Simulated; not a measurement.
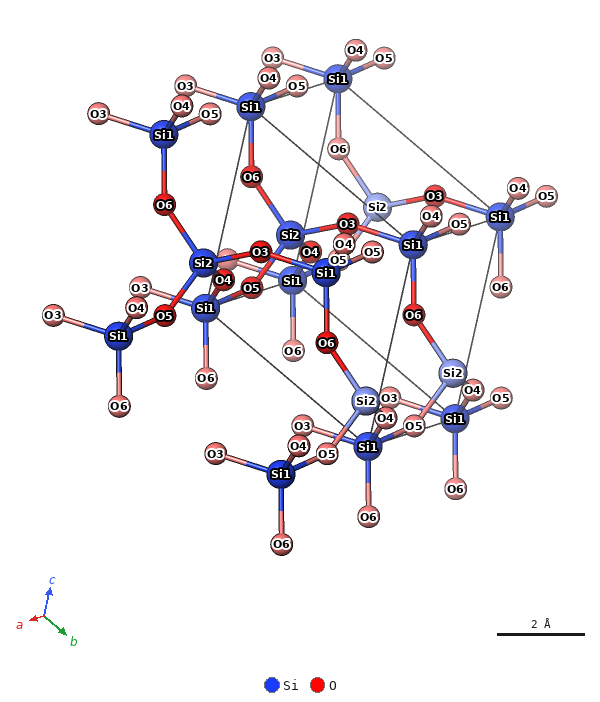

The structure (ball-and-stick view of the cell of the calculation, repeated 2 × 1 × 1, seen slightly off an axis; neighbours outside the cell are drawn fainter; atoms are numbered from 1 in the order of the input). An atom can appear more than once, as a periodic image.

**What a change does: single-point calculation on SiO$_{2}$**

System: SiO$_{2}$ (I2₁2₁2₁, 6 atoms in the cell).
Method of run A: DFT PBE, scalar-relativistic, plane waves, PAW, no spin polarisation.

The structure derives from an entry of the Crystallography Open Database. Text and figures count atoms from 1; the logs count them from 0 in places.

**Input file, run A**
```yaml
crystal:
  lattice:
    - [-2.5259361529, 2.5133693064, 3.6893905427]
    - [2.5259361529, -2.5133693064, 3.6893905427]
    - [2.5259361529, 2.5133693064, -3.6893905427]
  atoms:
    - { symbol: Si, position: [0.0, 0.0, 0.0] }
    - { symbol: Si, position: [0.75, 0.25, 0.5] }
    - { symbol: O, position: [0.9670112748, 0.625, 0.8420112748] }
    - { symbol: O, position: [0.375, 0.2170112748, 0.3420112748] }
    - { symbol: O, position: [0.7829887252, 0.125, 0.1579887252] }
    - { symbol: O, position: [0.875, 0.0329887252, 0.6579887252] }
basis:
  ecutwfc: 420
kpoints:
  mp_grid: { grid: [6, 6, 6] }
hamiltonian:
  xc: pbe
scf:
  occupations: { method: gaussian, width: 0.05 }
output:
  forces: true
  stress: true
  eigenvalues: true
```

Command:
```bash
dft run input.yaml --threads 1 --pin off --max-ram 2560MiB --backend cpu --events-out ev --progress --plain --runs-dir out
```

Hardware: 1 thread of Arm Neoverse V2, 24 GiB of memory available, shared host.

**Output, shortened to warnings, some set-up lines, iterations and results (run A)**
```
Basis set: ecut = 420 eV, 1849 PW (Γ), exchange–correlation on 72×72×72 points (8 copies of the dense FFT grid, shifted against one another)
Symmetry: 4 space group operations
k-points: 46 of 216 (time reversal used)
Initial density: superposition of atomic densities (neutral atoms: chi_scale 0, normalization atom), corrected by the library's trained network
[...]
SCF iter   1: F=—  HF=-3548.204601 eV  |F-HF|=—  |Δ(HF+E_count)|=         —  Δρ=9.04e-4  dr2=1.85e-4  ethr=1.77e-3  ⟨swp⟩=6.8  Hψ=6060  notcnv=0  defer=2
SCF iter   2: F=—  HF=-3548.207020 eV  |F-HF|=—  |Δ(HF+E_count)|=   2.42e-3  Δρ=4.52e-4  dr2=5.74e-5  ethr=5.79e-7  ⟨swp⟩=2.9  Hψ=2432  notcnv=0  defer=17
SCF iter   3: F=—  HF=-3548.207539 eV  |F-HF|=—  |Δ(HF+E_count)|=   5.19e-4  Δρ=1.06e-4  dr2=4.44e-6  ethr=1.79e-7  ⟨swp⟩=2.0  Hψ=1682  notcnv=0  defer=2
SCF iter   4: F=—  HF=-3548.207555 eV  |F-HF|=—  |Δ(HF+E_count)|=   1.59e-5  Δρ=4.18e-5  dr2=7.46e-7  ethr=1.39e-8  ⟨swp⟩=2.0  Hψ=1550  notcnv=0  defer=2
SCF iter   5: F=—  HF=-3548.207555 eV  |F-HF|=—  |Δ(HF+E_count)|=   4.51e-8  Δρ=1.67e-5  dr2=1.43e-7  ethr=2.33e-9  ⟨swp⟩=2.7  Hψ=1821  notcnv=0  defer=2
SCF iter   6: F=-3548.207555 eV  HF=-3548.207555 eV  |F-HF|=1.50e-8  |Δ(HF+E_count)|=   3.06e-8  Δρ=8.33e-6  dr2=2.93e-8  ethr=3.13e-10  ⟨swp⟩=7.9  Hψ=4589  notcnv=0
SCF 1 converged in 6 iterations: F = -3548.207555 eV  dr2 = 2.93e-8
SCF converged after 6 iterations
Free energy (F): -3548.207555 eV
Harris-Foulkes:  -3548.207555 eV  (|F-HF|=1.50e-8)
Internal energy: -3548.207555 eV  (E = F + TS)
E sigma→0 (E₀):  -3548.207555 eV
Fermi energy:    3.343589 eV
--- Per-component energies (eV) ---
  E_band       = -197.029590
  E_kinetic    = 801.968523
  E_local      = -2384.634262  (includes V_loc(G=0)·N_el)
  E_nonlocal   = 239.476492
  E_hartree    = 885.911828
  E_xc         = -407.565505
  E_vxc        = -472.920771  (∫ρ·V_xc dr)
  E_paw        = -1662.088521  (= ΣΔE_a)
  E_vpaw       = -152.754364  (= ΣTr[D̂ρ^β])
  E_aug_tail   = 0.010355  (compensation charges beyond the density's cutoff)
  E_ewald      = -1021.286466
  E_smearing   = -0.000000  (= −TS)
  E_closure    = 0.000000  (closes the sum)
  Σ components = -3548.207555   (vs F -3548.207555, Δ=0.00e0)
--- Forces (eV/Å), atoms counted from 1 ---
  atom   1  Si     0.00000000     0.00000000    -0.13716853
  atom   2  Si     0.00000000     0.00000000     0.13716853
  atom   3  O      0.00000000    -0.07043121    -0.00000000
  atom   4  O     -0.03220170    -0.00000000     0.00000000
  atom   5  O      0.00000000     0.07043121     0.00000000
  atom   6  O      0.03220170     0.00000000     0.00000000
  max |Σ_I F_I| component: 2.08e-17 eV/Å
--- Stress (GPa, compression-positive) ---
       -1.342153       0.000000       0.000000
        0.000000      -0.213086       0.000000
        0.000000       0.000000      -0.672485
  P = ⅓ Tr σ = -0.7426 GPa (-7.426 kbar)
```

For run B the input was changed thus:
```diff
-  mp_grid: { grid: [6, 6, 6] }
+  mp_grid: { grid: [4, 4, 4] }
+  dispersion: d3bjatm
+  n_extra_bands: 16
```

Predict how the results change.

The total energies belong to different models, so their difference says nothing on which is more stable or more accurate. The pressure goes from −0.74 to −1.89 GPa. The number of SCF iterations is the same. The irreducible k-points go from 46 to 18. On the same kind of shared host run B took about 0.55 times as long.

**Output, shortened to warnings, some set-up lines, iterations and results (run B)**
```
Basis set: ecut = 420 eV, 1849 PW (Γ), exchange–correlation on 72×72×72 points (8 copies of the dense FFT grid, shifted against one another)
Symmetry: 4 space group operations
k-points: 18 of 64 (time reversal used)
Initial density: superposition of atomic densities (neutral atoms: chi_scale 0, normalization atom), corrected by the library's trained network
[...]
SCF iter   1: F=—  HF=-3548.834046 eV  |F-HF|=—  |Δ(HF+E_count)|=         —  Δρ=9.62e-4  dr2=2.55e-4  ethr=1.77e-3  ⟨swp⟩=6.1  Hψ=3230  notcnv=0  defer=85
SCF iter   2: F=—  HF=-3548.836073 eV  |F-HF|=—  |Δ(HF+E_count)|=   2.03e-3  Δρ=5.10e-4  dr2=9.24e-5  ethr=7.96e-7  ⟨swp⟩=2.9  Hψ=1100  notcnv=0  defer=128
SCF iter   3: F=—  HF=-3548.836505 eV  |F-HF|=—  |Δ(HF+E_count)|=   4.31e-4  Δρ=2.48e-4  dr2=2.27e-5  ethr=2.89e-7  ⟨swp⟩=2.0  Hψ=676  notcnv=0  defer=128
SCF iter   4: F=—  HF=-3548.836597 eV  |F-HF|=—  |Δ(HF+E_count)|=   9.18e-5  Δρ=4.06e-5  dr2=6.45e-7  ethr=7.09e-8  ⟨swp⟩=2.0  Hψ=671  notcnv=0  defer=128
SCF iter   5: F=—  HF=-3548.836598 eV  |F-HF|=—  |Δ(HF+E_count)|=   1.19e-6  Δρ=1.77e-5  dr2=1.22e-7  ethr=2.02e-9  ⟨swp⟩=2.8  Hψ=765  notcnv=0  defer=128
SCF iter   6: F=-3548.836598 eV  HF=-3548.836598 eV  |F-HF|=2.66e-10  |Δ(HF+E_count)|=   4.66e-8  Δρ=2.79e-6  dr2=2.71e-9  ethr=3.13e-10  ⟨swp⟩=11.1  Hψ=3198  notcnv=0
SCF 1 converged in 6 iterations: F = -3548.836598 eV  dr2 = 2.71e-9
SCF converged after 6 iterations
Free energy (F): -3548.836598 eV
Harris-Foulkes:  -3548.836598 eV  (|F-HF|=2.66e-10)
Internal energy: -3548.836598 eV  (E = F + TS)
E sigma→0 (E₀):  -3548.836598 eV
Fermi energy:    3.343612 eV
--- Per-component energies (eV) ---
  E_band       = -197.029162
  E_kinetic    = 801.962601
  E_local      = -2384.633326  (includes V_loc(G=0)·N_el)
  E_nonlocal   = 239.481383
  E_hartree    = 885.911480
  E_xc         = -407.563988
  E_vxc        = -472.918811  (∫ρ·V_xc dr)
  E_paw        = -1662.089809  (= ΣΔE_a)
  E_vpaw       = -152.755618  (= ΣTr[D̂ρ^β])
  E_aug_tail   = 0.010355  (compensation charges beyond the density's cutoff)
  E_ewald      = -1021.286466
  E_disp       = -0.628828  (pairwise vdW)
  E_smearing   = -0.000000  (= −TS)
  E_closure    = 0.000000  (closes the sum)
  Σ components = -3548.836598   (vs F -3548.836598, Δ=0.00e0)
--- Forces (eV/Å), atoms counted from 1 ---
  atom   1  Si     0.00000000     0.00000000    -0.13730927
  atom   2  Si     0.00000000     0.00000000     0.13730927
  atom   3  O      0.00000000    -0.06521631    -0.00000000
  atom   4  O     -0.02700631     0.00000000     0.00000000
  atom   5  O      0.00000000     0.06521631     0.00000000
  atom   6  O      0.02700631    -0.00000000    -0.00000000
  max |Σ_I F_I| component: 6.94e-18 eV/Å
--- Stress (GPa, compression-positive) ---
       -2.485416       0.000000       0.000000
        0.000000      -1.359792       0.000000
        0.000000       0.000000      -1.814137
  P = ⅓ Tr σ = -1.8864 GPa (-18.864 kbar)
```

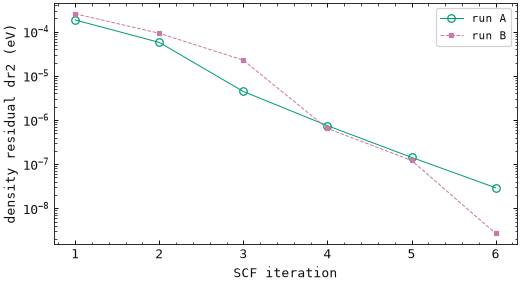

Convergence of the two runs: density residual dr2 against the SCF iteration. Run A takes 6 iterations in all, and run B takes 6.

**The two runs side by side**

```csv
quantity,run A,run B
outcome,converged,converged
free energy per atom (eV),−591.3679,−591.4728
gap on the mesh (eV),5.70,5.70
pressure (GPa),−0.74,−1.89
largest force (eV/Å),0.137,0.137
SCF iterations,6,6
irreducible k-points,46,18
plane waves at Γ,1849,1849
wall time (shared host),7.1 s,3.9 s
```

For run B: These settings are looser than, or depart from, a standard set-up, so the numbers are not reference values for this system. The mesh needn't hold the band edges, so the true gap of this method can differ.
